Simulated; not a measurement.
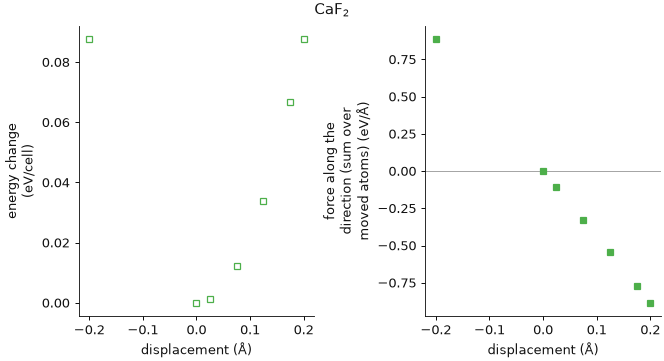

The figure shows the energy change and force along the direction (sum over moved atoms) against displacement for CaF₂, space group Fm-3m (No. 225).

Starting cell:
```
CELL_PARAMETERS angstrom
0.00000 2.73125 2.73125
2.73125 0.00000 2.73125
2.73125 2.73125 0.00000
ATOMIC_POSITIONS crystal
Ca 0.00000 0.00000 0.00000
F 0.25000 0.25000 0.25000
F 0.75000 0.75000 0.75000
```

How it was computed, with an electronic-structure code: all atoms of one element of a crystal moved along a line, all else fixed, by plane-wave density functional theory with PAW datasets, free energies less that of the undisturbed cell; scalar-relativistic. Level: PBE, no spin polarisation.

wave cutoff 420 eV; k mesh 8×8×8; occupations Gaussian; smearing width 0.05 eV; k shift (0, 0, 0) (mesh steps); start as given; moved element F; direction (1, 0, 0) (Cartesian unit vector).

The points at displacement −0.15, −0.05, 0.1 and 0.2 follow from computed ones by symmetry.

The points at displacement −0.150 Å, −0.100 Å, −0.050 Å, 0.050 Å, 0.100 Å and 0.150 Å are left out of the plot. What values does the calculation give there?

| displacement (Å) | energy change (eV/cell) | force along the direction (sum over moved atoms) (eV/Å) |
| --- | --- | --- |
| −0.150 | 0.0490 | 0.66 |
| −0.100 | 0.0217 | 0.44 |
| −0.050 | 0.0054 | 0.22 |
| 0.050 | 0.0054 | −0.22 |
| 0.100 | 0.0217 | −0.44 |
| 0.150 | 0.0490 | −0.66 |

Caveats: reference crystal is not relaxed.

Time and hardware: 9 of the runs behind this (PBE single point; inputs of 3 atoms) took 1.5 to 3.9 s of wall time each (median 3.8 s), on one thread of Arm Neoverse V1. Launch command: `dft run input.yaml --threads 1 --pin off --max-ram 2560MiB --backend cpu --events-out ev --progress --plain --runs-dir out`. The hosts were shared, so the times are rough. The program was a development build.
